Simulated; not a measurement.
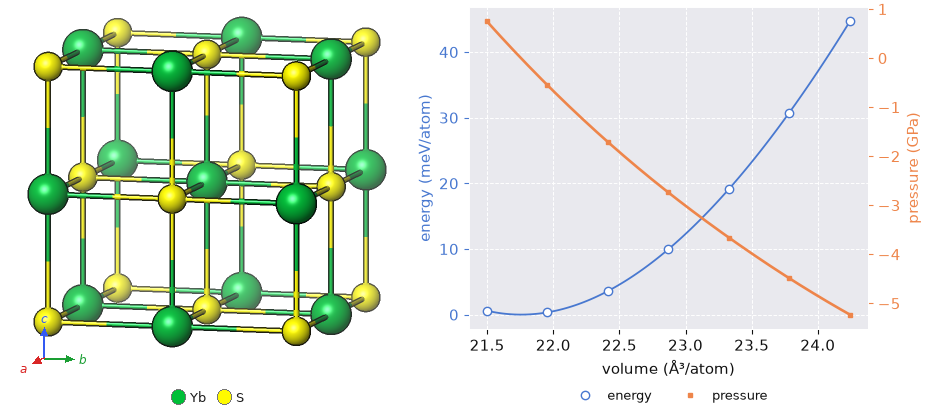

Plotted: energy and pressure against volume for YbS, space group Fm-3m (No. 225). The conventional cell is drawn beside the plot.

Starting cell:
```yaml
crystal:
  lattice:
    - [0.00000, 2.83850, 2.83850]
    - [2.83850, 0.00000, 2.83850]
    - [2.83850, 2.83850, 0.00000]
  atoms:
    - { symbol: Yb, position: [0.50000, 0.50000, 0.50000] }
    - { symbol: S, position: [0.00000, 0.00000, 0.00000] }
```

Method: all-electron LAPW DFT, collinear spins; energies at scaled volumes of the given cell, shape and fractions fixed, counted from the fit's minimum, third-order Birch-Murnaghan fit. Level: PBE, collinear spin.

- k mesh: 8×8×8
- occupations: Fermi–Dirac
- smearing width: 0.05 eV
- potentials: all electron LAPW, scalar relativistic
- program settings: basis error eV/atom 0.0005

### What equilibrium volume and bulk modulus follow from the curve?

A third-order Birch–Murnaghan fit gives V0 = 21.76 Å³/atom, B0 = 61.2 GPa and B′ = 4.4.

### Read off the course of the pressure.

It falls from 0.75 GPa at volume 21.50 Å³/atom to −5.23 GPa at 24.24 Å³/atom, and changes sign near 21.76 Å³/atom.

Limits of the calculation: the program warns: seeded moment not kept.

Cost: the PBE equation of state behind this (2 atoms in its input) took 1.8 min of wall time on 2 threads of Intel Xeon 6975P-C (Granite Rapids). The host was shared with other jobs. The program was a development build.
